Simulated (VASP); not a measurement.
```
Y Se
1.0
     5.75000    0.00000    0.00000
     0.00000    5.75000    0.00000
     0.00000    0.00000    5.75000
Y Se
4 4
Direct
  0.00000 0.00000 0.00000
  0.50000 0.50000 0.00000
  0.50000 0.00000 0.50000
  0.00000 0.50000 0.50000
  0.50000 0.00000 0.00000
  0.00000 0.50000 0.00000
  0.00000 0.00000 0.50000
  0.50000 0.50000 0.50000
```

Space group Fm-3m; computed pressure about −3 GPa in this cell.

The calculation used Kohn-Sham DFT of a periodic cell, PBEsol, VASP PAW PBE potentials, recommended (VASP).

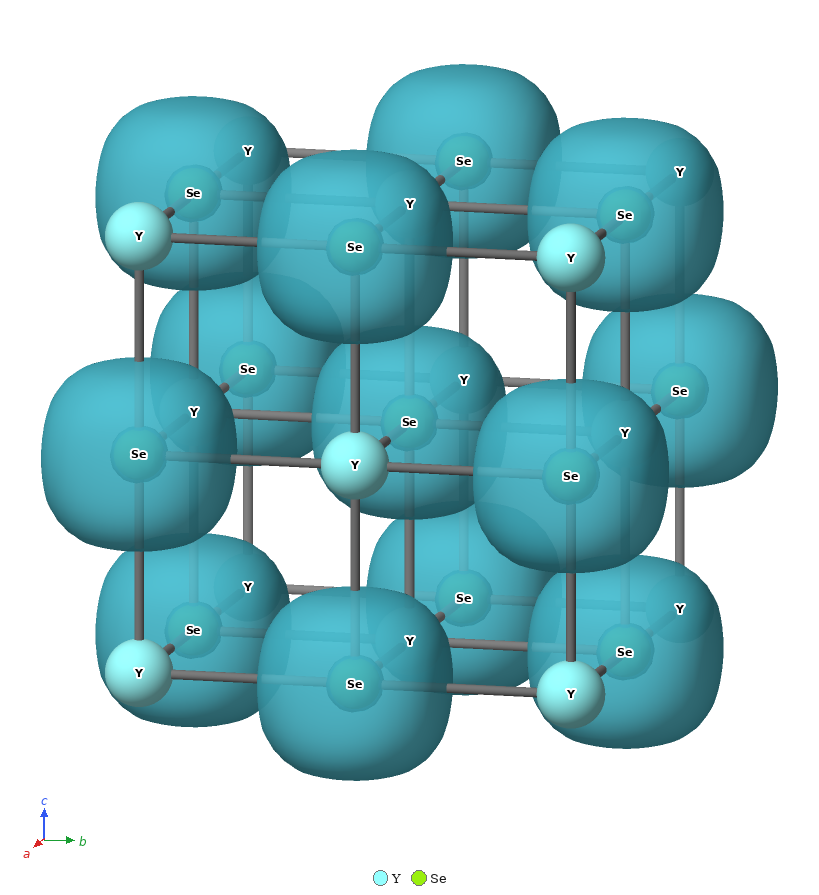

YSe. Isosurface of the ELF at 0.65 (cyan), seen slightly off an axis. Core shells and regions of very low density are left out. Sticks mark near contacts.

Core electrons are frozen (PAW), and the valence fields are smoothed inside the atomic spheres.

Identify the bonds, lone pairs and shells in this picture.

Answer. The surface consists of four regions wrapped around Se (the valence shell of each), counted in one cell of 8 atoms. Regions shared between cells count once.

Values along the shortest contacts:
Y–Se (2.88 Å): the ELF is about 0.25 at the midpoint (a closed-shell, largely ionic contact).

Time and hardware: the PBEsol single point behind this (2 atoms in its input) needed 31 s of wall time on one MPI rank of Intel Xeon Platinum 8175M (Skylake/Cascade Lake). Command: `mpirun -np 1 vasp_std > vasp.out`. The host was shared, so the time is rough.
